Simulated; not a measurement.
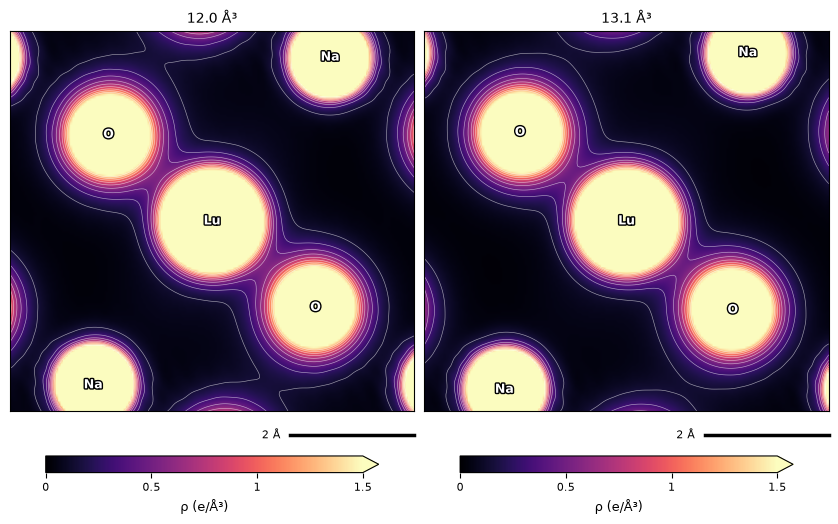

NaLuO$_{2}$. The valence electron density of cells scaled evenly to different volumes (given per atom above each panel), on the (101̄) plane of each (indices in the axes of the cell below), at one length scale and on one colour scale.

A structure from a database of computed crystals, not necessarily the ambient phase.

The calculation used Kohn-Sham DFT of a periodic cell, PBE, built-in PAW.

The density is the valence pseudo-density of a PAW calculation; it isn't the true density close to the nuclei.

The largest cell:

```yaml
crystal:
  lattice:
    - [3.31584, 0.00000, 0.00000]
    - [-1.65792, 0.95720, 5.48670]
    - [1.65792, -2.87160, 0.00000]
  atoms:
    - { symbol: Lu, position: [0.50000, 0.50000, 0.50000] }
    - { symbol: Na, position: [0.00000, 0.00000, 0.00000] }
    - { symbol: O, position: [0.76372, 0.29116, 0.76372] }
    - { symbol: O, position: [0.23628, 0.70884, 0.23628] }
```

| volume (Å³/atom) | Lu–O contact in the plane (Å) | ρ at its midpoint (e/Å³) | pressure (GPa) | gap on the mesh (eV) | 
| --- | --- | --- | --- | --- |
| 12.04 | 2.171 | 0.566 | 17.8 | 4.06 | 
| 12.29 | 2.186 | ? | ? | ? | 
| 13.06 | 2.231 | 0.494 | 4.4 | 3.73 | 

### Estimate the missing row, and compare with the calculation.

Over the known rows ln ρ falls by 2.27 per Å of Lu–O distance (the line through the two), which gives 0.547 e/Å³ at 2.186 Å; the calculation gives 0.546 e/Å³. For the pressure, a straight line in volume between the neighbouring rows gives 14.5 GPa; the calculation gives 13.9, lower because pressure rises ever faster on compression. For the gap on the mesh, a straight line in volume between the neighbouring rows gives 3.98 eV; the calculation gives 3.98.

Timing: 3 timed runs behind this (PBE single point; inputs of 4 atoms) needed 4.8 to 5.8 s of wall time each, on 2 threads of Arm Neoverse V1. Launch command: `dft run input.yaml --threads 2 --pin off --max-ram 5120MiB --backend cpu --events-out ev --progress --plain --runs-dir out`. The hosts were shared, so the times are rough. The program was a development build.
